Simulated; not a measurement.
**Molecular dynamics, with input and output: AlN (part 1 of 5)**

System: AlN (16 atoms in the cell).
Method: DFT PBE, scalar-relativistic, plane waves, PAW, no spin polarisation.

The structure derives from a Materials Project entry. It belongs to a series of runs on one base structure; here: dynamics (NVT, Nosé–Hoover thermostat) at 450 K, volume × 1.01. Figures and captions count atoms from 1; the log counts them from 0 in places.

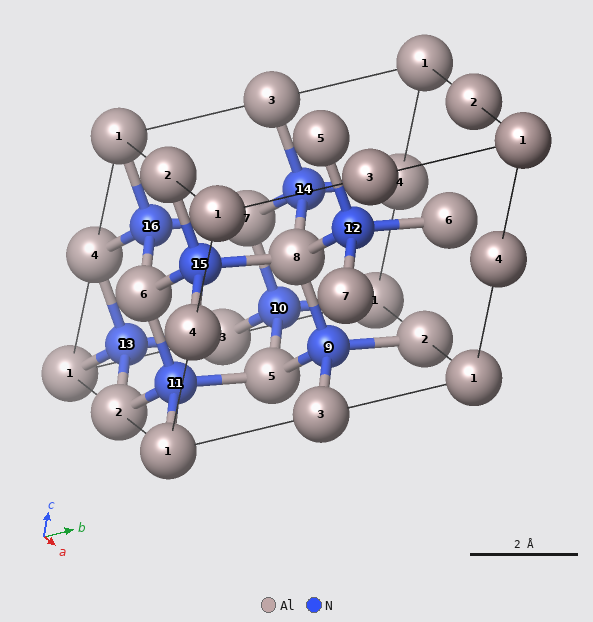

Fig. 1: The input geometry (ball-and-stick view of the cell of the calculation, seen slightly off an axis; atoms are numbered from 1 in the order of the input). Near neighbours in the crystal (not all of them lie inside the picture): Al has 4 N at 1.90 Å; N has 4 Al at 1.90 Å.

### Summary

- outcome: finished
- mean temperature over the second half: 308 K
- trajectory: 93 steps, 186 fs
- ensemble: nvt_nose_hoover
- temperature in the input: 450.0 K
- time step: 2.0 fs
- space group of the start (tolerance 0.01 Å): F-43m (216)
- electrons treated: 64
- potential energy (free energy of the electrons) (last step): −7392.9961 eV
- Fermi energy (last step): 8.847 eV
- pressure (without the kinetic term) (last step): 3.03 GPa
- largest force (length of the vector) (last step): 1.923 eV/Å
- hardware: 4 threads of an x86-64 CPU, shared host
- wall time: 56 s (CPU time 3 min)
- peak memory: 0.52 GiB

The k-point mesh is coarse (a preliminary or cheap run), so energies and forces are approximate. The program warns: the SCF threshold is looser than advised for the printed stress. So short a trajectory is not equilibrated. The mean temperature stays far from the 450 K of the thermostat over the second half: the run isn't equilibrated.

### The input
```yaml
crystal:
  lattice:
    - [-4.3824988109, 4.3824988109, 0.0]
    - [-4.3824988109, 0.0, 4.3824988109]
    - [0.0, 4.3824988109, 4.3824988109]
  atoms:
    - { symbol: Al, position: [0.0, 0.0, 0.0] }
    - { symbol: Al, position: [0.5, 0.0, 0.0] }
    - { symbol: Al, position: [0.0, 0.5, 0.0] }
    - { symbol: Al, position: [0.0, 0.0, 0.5] }
    - { symbol: Al, position: [0.5, 0.5, 0.0] }
    - { symbol: Al, position: [0.5, 0.0, 0.5] }
    - { symbol: Al, position: [0.0, 0.5, 0.5] }
    - { symbol: Al, position: [0.5, 0.5, 0.5] }
    - { symbol: "N", position: [0.625, 0.625, 0.125] }
    - { symbol: "N", position: [0.125, 0.625, 0.125] }
    - { symbol: "N", position: [0.625, 0.125, 0.125] }
    - { symbol: "N", position: [0.625, 0.625, 0.625] }
    - { symbol: "N", position: [0.125, 0.125, 0.125] }
    - { symbol: "N", position: [0.125, 0.625, 0.625] }
    - { symbol: "N", position: [0.625, 0.125, 0.625] }
    - { symbol: "N", position: [0.125, 0.125, 0.625] }
basis:
  ecutwfc: 420
kpoints:
  mp_grid: { grid: [2, 2, 2], shift: [0.5, 0.5, 0.5] }
hamiltonian:
  xc: pbe
scf:
  occupations: { method: fermi_dirac, width: 0.0388 }
  lower_state_search: "off"
  convergence: { dr2_threshold: 1.0e-07 }
output:
  forces: true
  stress: true
md:
  timestep: 2.0
  n_steps: 93
  ensemble: nvt_nose_hoover
  temperature: 450.0
  initial_velocities: maxwell_boltzmann
  seed: 98692
```

Launched with:
```bash
dft run input.yaml --threads 4 --pin off --max-ram 5120MiB --backend cpu --events-out ev --progress --plain --runs-dir out
```

### Output
```
Warning: md: disabling space-group detection — thermal motion breaks the input geometry's symmetry, so no spatial operation reduces the k-mesh or symmetrises the density; time reversal is kept, so that k and −k are solved as one point where they differ and the mesh holds both, and exact exchange and, on two spinor components, a DFT+U term hold to it where the run has them: on two components no moment then forms, and a state that bears one, which a typed moment (crystal.atoms[].spin; refused beside efield: under a hybrid functional) reaches, can lie lower, under hf by electronvolts; crystal.symmetry.detect: false (a key that needs symmetry detection or time reversal refuses this as the deck is read) with time_reversal: false beside it drops time reversal too
Warning: output.stress: scf.convergence.dr2_threshold = 1e-7 eV (the SCF's general default) is looser than the 1.6e-9 eV advised for a printed stress (1e-10 eV for each atom of the cell: 16). What an SCF threshold leaves in a stress goes as its square root, and in the free energy as the threshold itself, and one threshold admits the most on a small cell: of the crystals measured, under no hybrid functional and no lock of the moments, on runs that ended without the residual-converged pass, on stresses that held no estimate of that error, the worst erred by over 100 MPa in a component at 1e-7 eV an atom and by under 5 at 1e-10. Set scf.convergence.dr2_threshold to 1.6e-9 eV or tighter. The threshold is an SCF's pass mark: one that does not reach it within its budget of iterations ends unconverged, or closes short of it on a stop that the run arms, and scf.convergence.dr2_threshold's page says what that costs each kind of run
Engine: dft, x86_64-unknown-linux-gnu
Pseudopotentials: kind: paw
Pseudopotential: Al, paw, valence charge 3, recommended cutoff 420 eV (normal), Al.paw
Pseudopotential: N, paw, valence charge 5, recommended cutoff 420 eV (normal), N.paw
Functional definition: PBE
  parameter kappa = 0.804
  parameter beta = 0.06672455060314922
  exchange = pbe_x(kappa = kappa, mu = beta*pi^2/3)
  correlation = pbe_c(beta = beta)
Crystal: 16 atoms, lattice volume = 168.343 Å³
Basis set: ecut = 420 eV, 3287 PW (Γ), exchange–correlation on 90×90×90 points (8 copies of the dense FFT grid, shifted against one another)
Bands: 48, of which v1, the nominal top of the filled ones, is band 32 counted from 1 (31 counted from 0)
Symmetry: 1 space group operations
k-points: 4 of 8 (time reversal used)
Non-local potential: Al, projectors of the file, l = 0: 2, l = 1: 2, l = 2: 1
Non-local potential: N, projectors of the file, l = 0: 2, l = 1: 2, l = 2: 1
PAW form: soft (Blöchl's): semilocal exchange-correlation on the pseudo side does not see the compensation charge
PAW one-centre angular grid: Al, 110 points (default); XC on 64 Gauss nodes
PAW one-centre angular grid: N, 110 points (default); XC on 64 Gauss nodes
Initial density: superposition of atomic densities (neutral atoms: chi_scale 0, normalization atom), corrected by the library's trained network
Initial wavefunctions: pseudopotential atomic-orbital guess
Functional: x = pbe(κ = 0.804, μ = 0.2195149727645171), c = pbe(β = 0.06672455060314922)
SCF iter   1: F=—  HF=-7393.666581 eV  |F-HF|=—  |Δ(HF+E_count)|=         —  Δρ=1.37e-3  dr2=9.96e-4  ethr=1.77e-3  ⟨swp⟩=8.2  Hψ=961  notcnv=0  defer=4
preconditioner: auto → Resta (q_TF=auto, 2.322 Å⁻¹)  ε∞=4.0  [insulator: Δε(μ)=4.234 eV  Ē_g=13.119 eV  σ=0.039 eV  W_gap=1.00  n_scr=26 (ndim 8)  ℏωp=22.9 eV  f_vac=0.000  D(μ)=0.00/eV (n_scr^D=0)  ε∞_Penn≈4.0]
SCF iter   2: F=—  HF=-7393.666837 eV  |F-HF|=—  |Δ(HF+E_count)|=   2.56e-4  Δρ=7.19e-4  dr2=3.28e-4  ethr=1.56e-6  ⟨swp⟩=2.0  Hψ=352  notcnv=0  defer=13
SCF iter   3: F=—  HF=-7393.667165 eV  |F-HF|=—  |Δ(HF+E_count)|=   3.28e-4  Δρ=7.61e-5  dr2=8.44e-6  ethr=5.13e-7  ⟨swp⟩=2.0  Hψ=281  notcnv=0  defer=13
SCF iter   4: F=—  HF=-7393.667240 eV  |F-HF|=—  |Δ(HF+E_count)|=   7.58e-5  Δρ=3.15e-5  dr2=1.43e-6  ethr=1.32e-8  ⟨swp⟩=2.0  Hψ=258  notcnv=0  defer=13
SCF iter   5: F=—  HF=-7393.667241 eV  |F-HF|=—  |Δ(HF+E_count)|=   3.89e-7  Δρ=2.22e-5  dr2=8.08e-7  ethr=2.24e-9  ⟨swp⟩=2.0  Hψ=284  notcnv=0  defer=13
SCF iter   6: F=-7393.667241 eV  HF=-7393.667241 eV  |F-HF|=7.90e-10  |Δ(HF+E_count)|=   1.70e-7  Δρ=2.40e-6  dr2=5.25e-9  ethr=1.56e-10  ⟨swp⟩=2.8  Hψ=619  notcnv=0
SCF 1 converged in 6 iterations: F = -7393.667241 eV  dr2 = 5.25e-9
  greatest PAW one-centre occupation: 0.788 electrons in one spin orbital (limit 2), on the N atom at site 10 (counted from 0), in its partial waves of l = 0
md step     0: t =     0.00 fs  T =   450.0 K  F+E_penalty+E_count = -7393.66724057 eV  E_kin = 0.872505 eV  conserved = -7392.79473558 eV  P_inst = 3.3877 GPa  (6 SCF iters)
Initial density: handed on by an earlier stage of this run
Initial wavefunctions: those handed on with the density
iter 1 solved again at ethr=3.95e-5 eV; its pass at ethr=3.10e-3 eV (dr2=2.53e-2 eV) is discarded
SCF iter   1: F=—  HF=-7393.638295 eV  |F-HF|=—  |Δ(HF+E_count)|=         —  Δρ=3.21e-3  dr2=2.55e-2  ethr=3.95e-5  ⟨swp⟩=5.0  Hψ=830  notcnv=0  defer=1
preconditioner: auto → Resta (q_TF=auto, 2.322 Å⁻¹)  ε∞=4.0  [insulator: Δε(μ)=4.179 eV  Ē_g=13.116 eV  σ=0.039 eV  W_gap=1.00  n_scr=26 (ndim 8)  ℏωp=22.9 eV  f_vac=0.000  D(μ)=0.00/eV (n_scr^D=0)  ε∞_Penn≈4.0]
SCF iter   2: F=—  HF=-7393.630831 eV  |F-HF|=—  |Δ(HF+E_count)|=   7.46e-3  Δρ=1.51e-3  dr2=5.56e-3  ethr=3.95e-5  ⟨swp⟩=3.2  Hψ=270  notcnv=0  defer=1
SCF iter   3: F=—  HF=-7393.629027 eV  |F-HF|=—  |Δ(HF+E_count)|=   1.80e-3  Δρ=5.21e-4  dr2=4.04e-4  ethr=8.68e-6  ⟨swp⟩=2.2  Hψ=289  notcnv=0  defer=1
SCF iter   4: F=—  HF=-7393.628942 eV  |F-HF|=—  |Δ(HF+E_count)|=   8.54e-5  Δρ=1.52e-4  dr2=3.73e-5  ethr=6.31e-7  ⟨swp⟩=2.2  Hψ=287  notcnv=0  defer=1
SCF iter   5: F=—  HF=-7393.629073 eV  |F-HF|=—  |Δ(HF+E_count)|=   1.31e-4  Δρ=3.14e-5  dr2=1.82e-6  ethr=5.82e-8  ⟨swp⟩=2.5  Hψ=306  notcnv=0  defer=1
SCF iter   6: F=—  HF=-7393.629073 eV  |F-HF|=—  |Δ(HF+E_count)|=   1.10e-7  Δρ=1.55e-5  dr2=3.84e-7  ethr=2.85e-9  ⟨swp⟩=2.0  Hψ=279  notcnv=0  defer=1
SCF iter   7: F=-7393.629073 eV  HF=-7393.629073 eV  |F-HF|=4.43e-9  |Δ(HF+E_count)|=   6.33e-8  Δρ=2.51e-6  dr2=1.29e-8  ethr=1.56e-10  ⟨swp⟩=4.0  Hψ=559  notcnv=0
SCF 2 converged in 7 iterations: F = -7393.629073 eV  dr2 = 1.29e-8
  greatest PAW one-centre occupation: 0.788 electrons in one spin orbital (limit 2), on the N atom at site 14 (counted from 0), in its partial waves of l = 0
md step     1: t =     2.00 fs  T =   430.7 K  F+E_penalty+E_count = -7393.62907295 eV  E_kin = 0.835047 eV  conserved = -7392.79402978 eV  P_inst = 3.4215 GPa  (7 SCF iters)
[... from here on the SCF iterations and repeated set-up lines of each step are left out, up to the last step ...]
SCF 3 converged in 7 iterations: F = -7393.524378 eV  dr2 = 1.12e-8
md step     2: t =     4.00 fs  T =   377.5 K  F+E_penalty+E_count = -7393.52437802 eV  E_kin = 0.731961 eV  conserved = -7392.79245538 eV  P_inst = 3.5123 GPa  (7 SCF iters)
SCF 4 converged in 7 iterations: F = -7393.377458 eV  dr2 = 8.08e-9
md step     3: t =     6.00 fs  T =   302.9 K  F+E_penalty+E_count = -7393.37745850 eV  E_kin = 0.587203 eV  conserved = -7392.79040960 eV  P_inst = 3.6330 GPa  (7 SCF iters)
SCF 5 converged in 7 iterations: F = -7393.220234 eV  dr2 = 4.82e-9
md step     4: t =     8.00 fs  T =   222.9 K  F+E_penalty+E_count = -7393.22023378 eV  E_kin = 0.432246 eV  conserved = -7392.78836071 eV  P_inst = 3.7485 GPa  (7 SCF iters)
SCF 6 converged in 4 iterations: F = -7393.084818 eV  dr2 = 3.11e-8
md step     5: t =    10.00 fs  T =   154.1 K  F+E_penalty+E_count = -7393.08481799 eV  E_kin = 0.298739 eV  conserved = -7392.78675361 eV  P_inst = 3.8247 GPa  (4 SCF iters)
SCF 7 converged in 3 iterations: F = -7392.996484 eV  dr2 = 2.23e-8
md step     6: t =    12.00 fs  T =   109.1 K  F+E_penalty+E_count = -7392.99648410 eV  E_kin = 0.211586 eV  conserved = -7392.78591537 eV  P_inst = 3.8368 GPa  (3 SCF iters)
SCF 8 converged in 3 iterations: F = -7392.968496 eV  dr2 = 1.87e-8
md step     7: t =    14.00 fs  T =    94.9 K  F+E_penalty+E_count = -7392.96849557 eV  E_kin = 0.183918 eV  conserved = -7392.78598223 eV  P_inst = 3.7746 GPa  (3 SCF iters)
SCF 9 converged in 3 iterations: F = -7392.999912 eV  dr2 = 2.88e-8
md step     8: t =    16.00 fs  T =   110.9 K  F+E_penalty+E_count = -7392.99991190 eV  E_kin = 0.214960 eV  conserved = -7392.78687781 eV  P_inst = 3.6454 GPa  (3 SCF iters)
SCF 10 converged in 2 iterations: F = -7393.076703 eV  dr2 = 7.01e-8
md step     9: t =    18.00 fs  T =   150.1 K  F+E_penalty+E_count = -7393.07670294 eV  E_kin = 0.291096 eV  conserved = -7392.78835106 eV  P_inst = 3.4725 GPa  (2 SCF iters)
SCF 11 converged in 6 iterations: F = -7393.175620 eV  dr2 = 9.33e-8
md step    10: t =    20.00 fs  T =   200.9 K  F+E_penalty+E_count = -7393.17561951 eV  E_kin = 0.389593 eV  conserved = -7392.79005328 eV  P_inst = 3.2897 GPa  (6 SCF iters)
SCF 12 converged in 4 iterations: F = -7393.269691 eV  dr2 = 1.80e-8
md step    11: t =    22.00 fs  T =   249.6 K  F+E_penalty+E_count = -7393.26969063 eV  E_kin = 0.483945 eV  conserved = -7392.79161496 eV  P_inst = 3.1330 GPa  (4 SCF iters)
SCF 13 converged in 3 iterations: F = -7393.334123 eV  dr2 = 8.37e-8
md step    12: t =    24.00 fs  T =   283.5 K  F+E_penalty+E_count = -7393.33412327 eV  E_kin = 0.549657 eV  conserved = -7392.79270866 eV  P_inst = 3.0358 GPa  (3 SCF iters)
SCF 14 converged in 3 iterations: F = -7393.351589 eV  dr2 = 3.99e-8
md step    13: t =    26.00 fs  T =   293.7 K  F+E_penalty+E_count = -7393.35158863 eV  E_kin = 0.569484 eV  conserved = -7392.79309257 eV  P_inst = 3.0192 GPa  (3 SCF iters)
SCF 15 converged in 3 iterations: F = -7393.316107 eV  dr2 = 6.33e-8
md step    14: t =    28.00 fs  T =   277.1 K  F+E_penalty+E_count = -7393.31610732 eV  E_kin = 0.537329 eV  conserved = -7392.79264860 eV  P_inst = 3.0888 GPa  (3 SCF iters)
SCF 16 converged in 3 iterations: F = -7393.234843 eV  dr2 = 4.85e-8
md step    15: t =    30.00 fs  T =   237.3 K  F+E_penalty+E_count = -7393.23484334 eV  E_kin = 0.460047 eV  conserved = -7392.79142898 eV  P_inst = 3.2320 GPa  (3 SCF iters)
SCF 17 converged in 3 iterations: F = -7393.127168 eV  dr2 = 3.31e-8
md step    16: t =    32.00 fs  T =   183.9 K  F+E_penalty+E_count = -7393.12716759 eV  E_kin = 0.356539 eV  conserved = -7392.78968632 eV  P_inst = 3.4199 GPa  (3 SCF iters)
SCF 18 converged in 3 iterations: F = -7393.020591 eV  dr2 = 5.79e-8
md step    17: t =    34.00 fs  T =   130.9 K  F+E_penalty+E_count = -7393.02059054 eV  E_kin = 0.253753 eV  conserved = -7392.78785751 eV  P_inst = 3.6127 GPa  (3 SCF iters)
SCF 19 converged in 3 iterations: F = -7392.943875 eV  dr2 = 2.49e-8
md step    18: t =    36.00 fs  T =    92.8 K  F+E_penalty+E_count = -7392.94387520 eV  E_kin = 0.179951 eV  conserved = -7392.78646682 eV  P_inst = 3.7689 GPa  (3 SCF iters)
SCF 20 converged in 3 iterations: F = -7392.918882 eV  dr2 = 4.66e-8
md step    19: t =    38.00 fs  T =    80.9 K  F+E_penalty+E_count = -7392.91888224 eV  E_kin = 0.156772 eV  conserved = -7392.78594859 eV  P_inst = 3.8555 GPa  (3 SCF iters)
SCF 21 converged in 6 iterations: F = -7392.953851 eV  dr2 = 4.73e-8
md step    20: t =    40.00 fs  T =    99.4 K  F+E_penalty+E_count = -7392.95385125 eV  E_kin = 0.192693 eV  conserved = -7392.78646425 eV  P_inst = 3.8579 GPa  (6 SCF iters)
SCF 22 converged in 3 iterations: F = -7393.040841 eV  dr2 = 9.90e-8
md step    21: t =    42.00 fs  T =   144.6 K  F+E_penalty+E_count = -7393.04084056 eV  E_kin = 0.280461 eV  conserved = -7392.78782975 eV  P_inst = 3.7835 GPa  (3 SCF iters)
SCF 23 converged in 3 iterations: F = -7393.158427 eV  dr2 = 6.80e-8
md step    22: t =    44.00 fs  T =   206.1 K  F+E_penalty+E_count = -7393.15842664 eV  E_kin = 0.399543 eV  conserved = -7392.78960492 eV  P_inst = 3.6578 GPa  (3 SCF iters)
SCF 24 converged in 3 iterations: F = -7393.278421 eV  dr2 = 9.74e-8
md step    23: t =    46.00 fs  T =   269.5 K  F+E_penalty+E_count = -7393.27842086 eV  E_kin = 0.522517 eV  conserved = -7392.79126922 eV  P_inst = 3.5188 GPa  (3 SCF iters)
SCF 25 converged in 3 iterations: F = -7393.373939 eV  dr2 = 6.04e-8
md step    24: t =    48.00 fs  T =   321.3 K  F+E_penalty+E_count = -7393.37393941 eV  E_kin = 0.622872 eV  conserved = -7392.79239342 eV  P_inst = 3.4051 GPa  (3 SCF iters)
SCF 26 converged in 4 iterations: F = -7393.426180 eV  dr2 = 8.37e-9
md step    25: t =    50.00 fs  T =   351.6 K  F+E_penalty+E_count = -7393.42618012 eV  E_kin = 0.681707 eV  conserved = -7392.79274573 eV  P_inst = 3.3460 GPa  (4 SCF iters)
SCF 27 converged in 3 iterations: F = -7393.428254 eV  dr2 = 7.93e-8
md step    26: t =    52.00 fs  T =   356.7 K  F+E_penalty+E_count = -7393.42825381 eV  E_kin = 0.691644 eV  conserved = -7392.79232003 eV  P_inst = 3.3563 GPa  (3 SCF iters)
SCF 28 converged in 3 iterations: F = -7393.385544 eV  dr2 = 8.76e-8
md step    27: t =    54.00 fs  T =   339.0 K  F+E_penalty+E_count = -7393.38554364 eV  E_kin = 0.657364 eV  conserved = -7392.79130392 eV  P_inst = 3.4339 GPa  (3 SCF iters)
SCF 29 converged in 3 iterations: F = -7393.312965 eV  dr2 = 7.72e-8
md step    28: t =    56.00 fs  T =   305.9 K  F+E_penalty+E_count = -7393.31296476 eV  E_kin = 0.593064 eV  conserved = -7392.79000995 eV  P_inst = 3.5612 GPa  (3 SCF iters)
SCF 30 converged in 3 iterations: F = -7393.230137 eV  dr2 = 6.80e-8
md step    29: t =    58.00 fs  T =   267.1 K  F+E_penalty+E_count = -7393.23013706 eV  E_kin = 0.517784 eV  conserved = -7392.78879211 eV  P_inst = 3.7113 GPa  (3 SCF iters)
SCF 31 converged in 7 iterations: F = -7393.155910 eV  dr2 = 8.29e-9
md step    30: t =    60.00 fs  T =   232.1 K  F+E_penalty+E_count = -7393.15591018 eV  E_kin = 0.450064 eV  conserved = -7392.78793517 eV  P_inst = 3.8540 GPa  (7 SCF iters)
SCF 32 converged in 4 iterations: F = -7393.103870 eV  dr2 = 1.31e-8
md step    31: t =    62.00 fs  T =   208.1 K  F+E_penalty+E_count = -7393.10387044 eV  E_kin = 0.403515 eV  conserved = -7392.78756513 eV  P_inst = 3.9630 GPa  (4 SCF iters)
SCF 33 converged in 4 iterations: F = -7393.080196 eV  dr2 = 9.88e-9
md step    32: t =    64.00 fs  T =   198.4 K  F+E_penalty+E_count = -7393.08019597 eV  E_kin = 0.384643 eV  conserved = -7392.78762921 eV  P_inst = 4.0195 GPa  (4 SCF iters)
SCF 34 converged in 3 iterations: F = -7393.084212 eV  dr2 = 5.46e-8
md step    33: t =    66.00 fs  T =   202.8 K  F+E_penalty+E_count = -7393.08421201 eV  E_kin = 0.393257 eV  conserved = -7392.78797049 eV  P_inst = 4.0157 GPa  (3 SCF iters)
SCF 35 converged in 3 iterations: F = -7393.110556 eV  dr2 = 5.75e-8
md step    34: t =    68.00 fs  T =   218.9 K  F+E_penalty+E_count = -7393.11055585 eV  E_kin = 0.424435 eV  conserved = -7392.78845798 eV  P_inst = 3.9537 GPa  (3 SCF iters)
SCF 36 converged in 4 iterations: F = -7393.151142 eV  dr2 = 1.32e-8
md step    35: t =    70.00 fs  T =   242.6 K  F+E_penalty+E_count = -7393.15114151 eV  E_kin = 0.470375 eV  conserved = -7392.78904522 eV  P_inst = 3.8460 GPa  (4 SCF iters)
SCF 37 converged in 3 iterations: F = -7393.196048 eV  dr2 = 5.60e-8
md step    36: t =    72.00 fs  T =   268.9 K  F+E_penalty+E_count = -7393.19604846 eV  E_kin = 0.521308 eV  conserved = -7392.78970200 eV  P_inst = 3.7145 GPa  (3 SCF iters)
SCF 38 converged in 3 iterations: F = -7393.234247 eV  dr2 = 7.87e-8
md step    37: t =    74.00 fs  T =   292.1 K  F+E_penalty+E_count = -7393.23424715 eV  E_kin = 0.566300 eV  conserved = -7392.79030603 eV  P_inst = 3.5869 GPa  (3 SCF iters)
SCF 39 converged in 3 iterations: F = -7393.255596 eV  dr2 = 6.12e-8
md step    38: t =    76.00 fs  T =   307.0 K  F+E_penalty+E_count = -7393.25559584 eV  E_kin = 0.595243 eV  conserved = -7392.79064698 eV  P_inst = 3.4917 GPa  (3 SCF iters)
SCF 40 converged in 3 iterations: F = -7393.254052 eV  dr2 = 6.26e-8
md step    39: t =    78.00 fs  T =   310.5 K  F+E_penalty+E_count = -7393.25405222 eV  E_kin = 0.601977 eV  conserved = -7392.79055171 eV  P_inst = 3.4503 GPa  (3 SCF iters)
SCF 41 converged in 7 iterations: F = -7393.230318 eV  dr2 = 7.12e-9
md step    40: t =    80.00 fs  T =   302.7 K  F+E_penalty+E_count = -7393.23031848 eV  E_kin = 0.586901 eV  conserved = -7392.79000333 eV  P_inst = 3.4700 GPa  (7 SCF iters)
SCF 42 converged in 4 iterations: F = -7393.192073 eV  dr2 = 1.68e-8
```
